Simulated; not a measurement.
System: AlCu.

Input file:

```
crystal:
  lattice:
    - [2.9066309463, 0.0, 0.0]
    - [0.0, 2.9066309463, 0.0]
    - [0.0, 0.0, 2.9066309463]
  atoms:
    - { symbol: Al, position: [-0.0259472604, 0.0, 0.0] }
    - { symbol: Cu, position: [0.5110171687, 0.5, 0.5] }
basis:
  ecutwfc: 520.0
kpoints:
  mp_grid: { grid: [16, 16, 16] }
hamiltonian:
  xc: pbesol
  pseudopotentials: { kind: paw, paw: { folder: soft_1 } }
scf:
  occupations: { method: gaussian, width: 0.15 }
output:
  forces: true
  stress: true
  eigenvalues: true
  write_density: true
  write_potential: true
  elf: true
  volumetric_format: npy
```

Command:

```sh
dft run input.yaml --threads 1 --pin off --max-ram 2048MiB --backend cpu --events-out ev --progress --plain --runs-dir out
```

Below, planes, directions and counts refer to the conventional cell (a = 2.91 Å, b = 2.91 Å, c = 2.91 Å, α = 90.00°, β = 90.00°, γ = 90.00°).

Space group P4mm; a structure from a database of computed crystals, not necessarily the ambient phase; changed on purpose from its base cell (mode 4 frozen in at -0.077 Å, equal normal strain along x, y and z -0.0167); not relaxed (largest force 0.6 eV/Å); computed pressure about 8 GPa in this cell; computed without spin polarisation; PAW files of the earlier set (soft_1).

Level of theory: DFT PBEsol, scalar-relativistic, plane waves, PAW.

**What will maps of the valence pseudo-density and electron localisation function show?**

Al–Cu (2.46 Å): ρ is about 0.32 e/Å³ halfway; the ELF is about 0.45 at the midpoint.
Al–Cu (2.58 Å): the density is about 0.26 e/Å³ at the midpoint; the ELF is about 0.40 at the midpoint.

**Metal or insulator at this level of theory?**

It has no gap at the Fermi level at this level of theory.

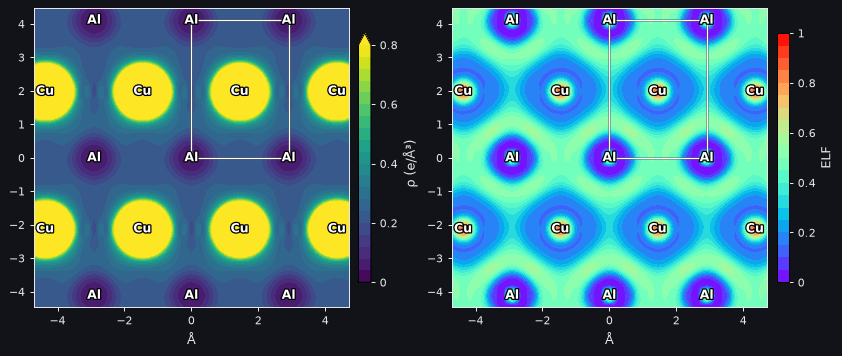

Computed valence pseudo-density and electron localisation function on the (101) plane of the conventional cell, in this order. 

In a PAW calculation such maps are meaningful between the atoms, not at the nuclei.

The PBEsol single point behind this (2 atoms in its input) took 55 s of wall time on one thread of Arm Neoverse N1, with a peak memory of 0.48 GiB. The host was shared with other jobs. The program was a development build.
